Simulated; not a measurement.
## Single-point calculation of TaGe$_{4}$Sb$_{15}$Te$_{28}$ (part 1 of 2)

- system: TaGe$_{4}$Sb$_{15}$Te$_{28}$ (defect cell, 48 atoms in the cell)
- method: DFT PBE, scalar-relativistic, plane waves, PAW, spin-polarised

The structure derives from a Materials Project entry.

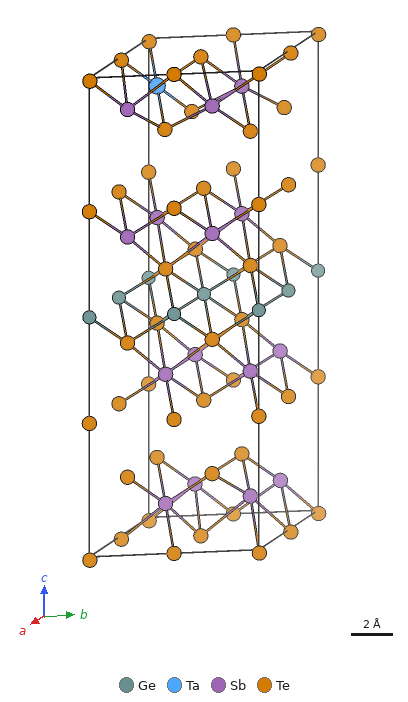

**Figure 1.** The input geometry (ball-and-stick view of the cell of the calculation, seen slightly off an axis). An atom can appear more than once, as a periodic image.

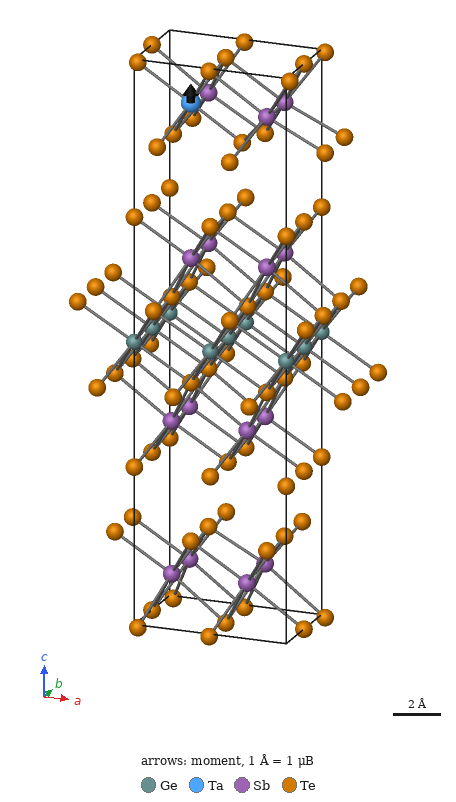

**Figure 2.** Magnetic moments of the sites as black arrows (ball-and-stick view of the cell of the calculation, seen slightly off an axis; bonded neighbours outside the cell are drawn too); small moments hardly show. The run is collinear, so the axis drawn is arbitrary. Site moments: Ta5 (0.84 μB); Sb6, Sb7, Sb8 (0.07 μB). They are counted near the atoms and needn't add up to the moment of the cell. Atoms are counted from 1 in the order of the input.

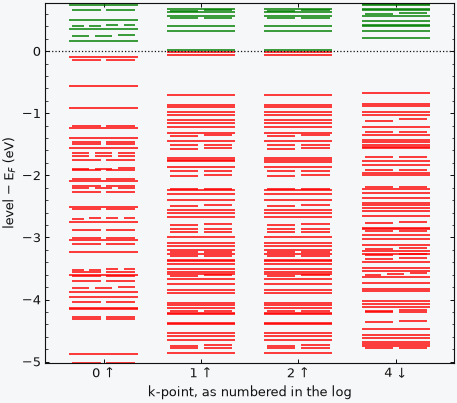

**Figure 3.** Kohn–Sham levels near the Fermi level (dotted) at the few k-points that the log prints; levels within 0.02 eV of each other stand side by side. The system is metallic on the full mesh.

The input and output of the run follow.

## Input file
```yaml
crystal:
  lattice:
    - [8.578601, 0.0, 0.0]
    - [-4.2893, 7.429286, 0.0]
    - [0.0, 0.0, 24.637778]
  atoms:
    - { symbol: Ge, position: [-0.0008723158, -0.0004282894, 0.4999947451] }
    - { symbol: Ge, position: [4.77554e-05, 0.4999909411, 0.4995322726] }
    - { symbol: Ge, position: [0.5004803592, -0.0004698778, 0.5000019221] }
    - { symbol: Ge, position: [0.5005666007, 0.5010136066, 0.5000128957] }
    - { symbol: Ta, position: [0.3334166138, 0.1665980494, 0.9258226611], spin: 0.84 }
    - { symbol: Sb, position: [0.3331535259, 0.6663995219, 0.9177455571], spin: 0.07 }
    - { symbol: Sb, position: [0.8335143121, 0.1667811619, 0.9176780593], spin: 0.07 }
    - { symbol: Sb, position: [0.8335167182, 0.6663851883, 0.9176385719], spin: 0.07 }
    - { symbol: Sb, position: [0.1670417065, 0.3329262886, 0.3485961639] }
    - { symbol: Sb, position: [0.1670801337, 0.8340566353, 0.3486012348] }
    - { symbol: Sb, position: [0.6659507296, 0.3329356658, 0.3485895735] }
    - { symbol: Sb, position: [0.6666848005, 0.8332981603, 0.3477907921] }
    - { symbol: Sb, position: [0.1682463183, 0.3317642465, 0.0785405477], spin: 0.04 }
    - { symbol: Sb, position: [0.1681880283, 0.8361634615, 0.078578383], spin: 0.04 }
    - { symbol: Sb, position: [0.6637632462, 0.3317278567, 0.078657801], spin: 0.04 }
    - { symbol: Sb, position: [0.6666457805, 0.8332156895, 0.0871588842], spin: 0.01 }
    - { symbol: Sb, position: [0.333389011, 0.166683861, 0.6509940785] }
    - { symbol: Sb, position: [0.3329387361, 0.6664704196, 0.6514882457] }
    - { symbol: Sb, position: [0.8336400687, 0.1671684262, 0.6515018026] }
    - { symbol: Sb, position: [0.8336056359, 0.6664647533, 0.6514928366] }
    - { symbol: Te, position: [0.1818367241, 0.3181289917, 0.8575454924], spin: -0.03 }
    - { symbol: Te, position: [0.1819439722, 0.8635747977, 0.8575597853], spin: -0.03 }
    - { symbol: Te, position: [0.6364165946, 0.3180490151, 0.8575293464], spin: -0.03 }
    - { symbol: Te, position: [0.6666843621, 0.8332160925, 0.8486932409], spin: -0.01 }
    - { symbol: Te, position: [0.3333237528, 0.1665460397, 0.1501853852], spin: 0.01 }
    - { symbol: Te, position: [0.332965734, 0.6663551491, 0.1500621239], spin: 0.02 }
    - { symbol: Te, position: [0.8336116155, 0.1669760249, 0.1500680436], spin: 0.02 }
    - { symbol: Te, position: [0.8335709992, 0.6663605839, 0.1500844552], spin: 0.02 }
    - { symbol: Te, position: [0.000673494, 0.00031569, 0.720691548] }
    - { symbol: Te, position: [6.42914e-05, 0.5000448318, 0.720230416] }
    - { symbol: Te, position: [0.4997496294, 0.0003199938, 0.7206869918] }
    - { symbol: Te, position: [0.4997306343, 0.4993829837, 0.7206901112] }
    - { symbol: Te, position: [0.3333728435, 0.1666513387, 0.4306532729] }
    - { symbol: Te, position: [0.3334990635, 0.6667156967, 0.4304164377] }
    - { symbol: Te, position: [0.8333083346, 0.1665232808, 0.430412204] }
    - { symbol: Te, position: [0.8332996258, 0.6667127225, 0.4304130233] }
    - { symbol: Te, position: [0.1664889136, 0.333553661, 0.5686105194] }
    - { symbol: Te, position: [0.1664919063, 0.832895273, 0.5686098468] }
    - { symbol: Te, position: [0.6671664015, 0.3335578027, 0.5686132158] }
    - { symbol: Te, position: [0.6667253975, 0.8333538004, 0.5684197373] }
    - { symbol: Te, position: [0.0206748193, 0.0102095542, -0.0053501012], spin: -0.01 }
    - { symbol: Te, position: [-1.12865e-05, 0.4998782736, -0.0002008718] }
    - { symbol: Te, position: [0.4897717309, 0.010226676, -0.0053201538], spin: -0.01 }
    - { symbol: Te, position: [0.4897574002, 0.4792592411, -0.0053333468], spin: -0.01 }
    - { symbol: Te, position: [0.0001538437, 2.88502e-05, 0.278528185] }
    - { symbol: Te, position: [2.96916e-05, 0.4999688749, 0.2793079078] }
    - { symbol: Te, position: [0.4999621302, 3.30115e-05, 0.2785226232] }
    - { symbol: Te, position: [0.4999586116, 0.4998409586, 0.2785232013] }
magnetization:
  spin_polarized: true
basis:
  ecutwfc: 420
  fft_grid_basis: typed
kpoints:
  mp_grid: { grid: [3, 3, 1] }
hamiltonian:
  xc: pbe
  pseudopotentials: { kind: paw }
scf:
  occupations: { method: gaussian, width: 0.05 }
  n_extra_bands: 18
output:
  forces: true
  stress: false
  eigenvalues: true
  bader: false
  write_density: false
  volumetric_format: npy
  populations: true
  band_densities:
    - { e_range: [-0.25, 0.25] }
    - { e_range: [-1.2, 0.0] }
    - { e_range: [0.0, 1.2] }
  dos:
    e_range: [-30, 8]
    de: 0.02
    method: { smearing: { sigma: 0.03, scheme: gaussian } }
    projected: { site_lists: { Ge: [Ge], Sb: [Sb], Ta: [Ta], Te: [Te] } }
checkpoint:
  read: start.run
  write: ck
  compress: false
  write_wavefunctions: false
  write_every: 100000
```

Command:
```bash
dft run input.yaml --threads 8 --pin off --max-ram 16384MiB --backend cpu --events-out ev --progress --plain --runs-dir out
```

## Log
```
Warning: the band count 389 (scf.n_extra_bands) hosts the net moment |M| = 1.1200 μB (N_el = 742) but caps the reachable moment at 2·n_bands − N_el = 36.0000 μB, below the 447 bands that the automatic rule leaves for it — a moment growing past the seed, or the majority channel's smearing tail, pins there with fewer empty majority states than that count leaves; raise or omit scf.n_extra_bands unless the cap is intended
Warning: checkpoint.read: spin seed differs: saved b69bbf18ebff…, current 0dcbfa0768e2…; the loaded state replaces the seed-built initial guess (but the starting_ns of a DFT+U solve that opens without the state's occupation matrices), so the run may converge into the producing seed's basin, or, where the symmetry group that follows from this deck's starting moments and starting_ns does not hold the saved magnetisation, lose that magnetisation at its first build. Where atoms have moved since the state was saved, this difference can also decide whether moments are moved with them. A self-consistent run of this deck without the state starts from its starting moments and, under a DFT+U term, its starting_ns
scf.n_extra_bands = 18 over 371 filled bands (N_el = 742.0): the run solves 389 bands
Engine: dft, aarch64-unknown-linux-gnu
Pseudopotentials: kind: paw
Pseudopotential: Ge, paw, valence charge 14, recommended cutoff 420 eV (normal), Ge.paw
Pseudopotential: Ta, paw, valence charge 13, recommended cutoff 420 eV (normal), Ta.paw
Pseudopotential: Sb, paw, valence charge 15, recommended cutoff 420 eV (normal), Sb.paw
Pseudopotential: Te, paw, valence charge 16, recommended cutoff 420 eV (normal), Te.paw
Functional definition: PBE
  parameter kappa = 0.804
  parameter beta = 0.06672455060314922
  exchange = pbe_x(kappa = kappa, mu = beta*pi^2/3)
  correlation = pbe_c(beta = beta)
Crystal: 48 atoms, lattice volume = 1570.237 Å³
Basis set: ecut = 420 eV, 30713 PW (Γ), exchange–correlation on 120×120×360 points (8 copies of the dense FFT grid, shifted against one another)
Bands: 389, of which v1, the nominal top of the filled ones, is band 371 counted from 1 (370 counted from 0)
Symmetry: 1 space group operations
Space group: P1 (ITA 1), of the structure as read, at distance tolerance 1.2e-4 Å
Magnetic group: BNS 1.1 (UNI 1), of the structure as read, at distance tolerance 1.2e-4 Å
k-points: 5 of 9 (time reversal used)
Non-local potential: Ge, projectors of the file, l = 0: 2, l = 1: 2, l = 2: 3, l = 3: 1
Non-local potential: Ta, projectors of the file, l = 0: 3, l = 1: 2, l = 2: 2, l = 3: 1
Non-local potential: Sb, projectors of the file, l = 0: 2, l = 1: 2, l = 2: 2, l = 3: 2
Non-local potential: Te, projectors of the file, l = 0: 2, l = 1: 2, l = 2: 2, l = 3: 2
PAW form: soft (Blöchl's): semilocal exchange-correlation on the pseudo side does not see the compensation charge
PAW one-centre angular grid: Ge, 590 points (default); XC on 64 Gauss nodes
PAW one-centre angular grid: Ta, 590 points (default); XC on 64 Gauss nodes
PAW one-centre angular grid: Sb, 590 points (default); XC on 64 Gauss nodes
PAW one-centre angular grid: Te, 590 points (default); XC on 64 Gauss nodes
Initial density: read from a saved state, or passed on in memory by an earlier SCF of this step, an earlier step, the calling program or the single point that the run made first
Stability of the state it starts from, as read at its close in the collinear treatment: not read negative (Ritz values of 1 − χ₀K, real part plus size of imaginary part, from 0.90 to 1.1, by its mixing steps under no symmetry); its run was given moments
Starting moments: Σ|m| = 1.38 μB on 19 of 48 sites; this step starts from the density that it was given
Initial wavefunctions: pseudopotential atomic-orbital guess
Functional: x = pbe(κ = 0.804, μ = 0.2195149727645171), c = pbe(β = 0.06672455060314922)
iter 1 solved again at ethr=9.84e-8 eV; its pass at ethr=3.10e-3 eV (dr2=7.30e-4 eV) is discarded
SCF iter   1: F=—  HF=-319823.628448 eV  |F-HF|=—  |Δ(HF+E_count)|=         —  Δρ=3.38e-7 (↑3.38e-7 ↓2.71e-7)  dr2=9.09e-9  dr2_m=1.69e-10  M=1.948 μB ∫|m|=2.345 μB  β_m=0.30  ethr=9.84e-8  ⟨swp⟩=4.0  Hψ=27754  notcnv=0
eigensolver tolerance schedule: the retry pair's looser diagonalisation over-reported the residual by 80354.66 of it (diagonalisation noise at an unbounded share of the residual, at the tolerance the schedule requests for it); recorded, not acted on — ethr = c·dr2/N_el stays at c = 1.0e-1
preconditioner: auto → Kerker (q_TF=auto, 2.408 Å⁻¹)  [metal: Δε(μ)=0.020 eV  Ē_g=6.389 eV  σ=0.050 eV  W_gap=0.21  n_scr=372 (ndim 8)  ℏωp=15.2 eV  f_vac=0.035  D(μ)=21.70/eV (n_scr^D=108)]
spin=Collinear: Kerker preconditioning applied to the charge; magnetization (m = ρ↑ − ρ↓) channel mixes plain (no charge-response kernel on spin).
SCF iter   2: F=—  HF=-319823.628491 eV  |F-HF|=—  |Δ(HF+E_count)|=   4.30e-5  Δρ=1.69e-7 (↑1.69e-7 ↓1.34e-7)  dr2=3.61e-9  dr2_m=5.25e-11  M=1.948 μB ∫|m|=2.345 μB  β_m=0.28  ethr=1.23e-12  ⟨swp⟩=7.4  Hψ=18654  notcnv=0
SCF iter   3: F=-319823.628491 eV  HF=-319823.628491 eV  |F-HF|=3.49e-10  |Δ(HF+E_count)|=  2.33e-10  Δρ=1.33e-7 (↑1.33e-7 ↓1.09e-7)  dr2=2.57e-9  dr2_m=3.60e-11  M=1.948 μB ∫|m|=2.345 μB  ethr=1.00e-12  ⟨swp⟩=1.0  Hψ=7824  notcnv=0
SCF 1 converged in 3 iterations: F = -319823.628491 eV  dr2 = 2.57e-9
  greatest PAW one-centre occupation: 0.999 electrons in one spin orbital (limit 2), on the Ta atom at site 4 (counted from 0), in its partial waves of l = 0
NSCF: frozen V_eff on 5 k-points
SCF converged after 3 iterations
Magnetization: 1.9477 μB (371.9739 up, 370.0261 down)
Absolute magnetization: 2.3557 μB (∫|ρ↑−ρ↓|, with the PAW one-centre terms)
Spin contamination: 0.0480 ħ² per cell (⟨S²⟩ above its minimum at these occupations)
Per-site moments (μB) at R_I (Å): [(0.002876373261304419, 1.233405654158915), (0.0024113733074486924, 1.2383627291647334), (0.0028769643724805617, 1.2334127641811856), (0.0028720932785640065, 1.233144431930981), (0.8382900402484504, 1.1591701411368673), (0.06822510659203956, 1.232873684920767), (0.06862466659489179, 1.232669979585406), (0.06898459238423285, 1.2326164249239966), (0.004603740521805719, 1.242542010207893), (0.004594321238720866, 1.2426549316225588), (0.004584820696221746, 1.2425656127144624), (0.004977428430149459, 1.240914886530071), (0.04004040290103529, 1.246900709638106), (0.03987618128854524, 1.2468925157263522), (0.039590258932249614, 1.2465633433585968), (0.008069016165648514, 1.205977594895291), (0.0014565771877811517, 1.241481590535661), (0.0018573573945278783, 1.236419538433176), (0.0018509619492444417, 1.2363465924362849), (0.001849014660069072, 1.2364035761167829), (-0.025753767947355028, 1.1594721020300178), (-0.02577347317287996, 1.1591701411368673), (-0.025773136708208074, 1.1592982483208991), (-0.011686787801012967, 1.2395594244762267), (0.012821854000206398, 1.2465633433585968), (0.016373108242098196, 1.205977594895291), (0.01640220619692705, 1.2062181014805833), (0.016348893866126056, 1.2063584361874882), (-7.768285783878024e-7, 1.2415121776855256), (-0.00020962294681641842, 1.2363465924362849), (5.066968445470092e-6, 1.2415088996120571), (4.7423629755728515e-6, 1.241481590535661), (0.0009199687065604326, 1.2433295394364607), (0.0009770189879008098, 1.2400257580082656), (0.0009714682467042956, 1.2400913707105612), (0.0009652421409477464, 1.2400923478184127), (2.815676633806882e-5, 1.2383627291647334), (2.840175487633408e-5, 1.2384242152924791), (2.57517969555662e-5, 1.2383856746700308), (0.0002457225159033963, 1.233144431930981), (-0.007273597691590036, 1.1865368166108792), (-0.0006532165667461351, 1.3050042093863363), (-0.007342401830463186, 1.186678345672065), (-0.00728073056306291, 1.186437653807765), (-0.00043797054113417207, 1.240916097120312), (-0.0003095414470062762, 1.242542010207893), (-0.0004457463795547357, 1.24091903585676), (-0.00044308304364752726, 1.240914886530071)]
Free energy (F): -319823.628491 eV
Harris-Foulkes:  -319823.628491 eV  (|F-HF|=3.49e-10)
Internal energy: -319823.601362 eV  (E = F + TS)
E sigma→0 (E₀):  -319823.614927 eV
Entropy (-TS):   -0.027128 eV (-0.565 meV/atom)
Fermi energy:    9.045290 eV
--- Per-component energies (eV) ---
  E_band       = -11055.764319
  E_kinetic    = 8932.581786
  E_local      = -77231.787696  (includes V_loc(G=0)·N_el)
  E_nonlocal   = -1601.350952
  E_hartree    = 41495.330297
  E_xc         = -6066.008326
  E_vxc        = -4803.834277  (∫ρ·V_xc dr)
  E_paw        = -215608.722370  (= ΣΔE_a)
  E_vpaw       = -19342.026505  (= ΣTr[D̂ρ^β])
  E_aug_tail   = -0.003613  (compensation charges beyond the density's cutoff)
  E_ewald      = -69743.640489
  E_smearing   = -0.027128  (= −TS)
  E_closure    = 0.000000  (closes the sum)
  Σ components = -319823.628491   (vs F -319823.628491, Δ=0.00e0)
```

Timing: the run behind this (48 atoms in its input, 3 SCF iterations) took 14 min (wall time) on 8 threads of Arm Neoverse V1, with a peak memory of 14 GiB. The machine was shared with other jobs. The program was a development build.
